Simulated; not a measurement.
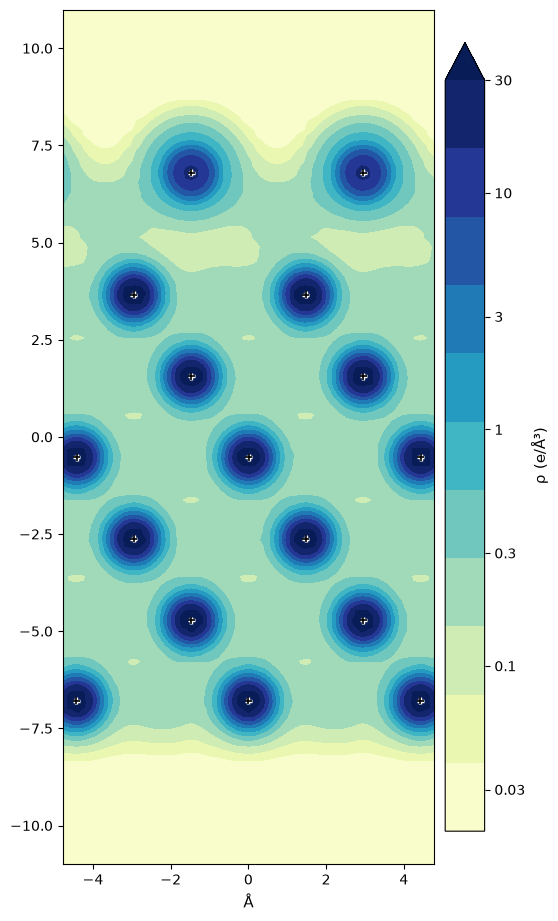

The valence pseudo-density on a plane through atoms (crosses mark nuclei in the plane).

Level of theory: DFT PBE, scalar-relativistic, plane waves, PAW.

Candidates:
A. Cu$_{20}$Te (slab), a = 4.43 Å, b = 4.43 Å, c = 28.44 Å, α = 90.00°, β = 90.00°, γ = 60.00°. Computed without spin polarisation.
B. Te$_{2}$Mo, a = 3.52 Å, b = 3.52 Å, c = 13.96 Å, α = 90.00°, β = 90.00°, γ = 120.00°. Space group P6₃/mmc; computed pressure about 2 GPa in this cell; computed without spin polarisation.

Which system is this?

Candidate A: Cu$_{20}$Te on the (100) plane of the calculation cell, a cut from vacuum to vacuum, which holds Cu and Te.

Run times: of two timed runs behind this (PBE relaxation), the shorter needed 8.3 s of wall time and the longer 5.4 min, on 4 to 8 threads of Intel Xeon Platinum 8375C (Ice Lake) or Intel Xeon Platinum 8488C (Sapphire Rapids). Shared hosts; development build.
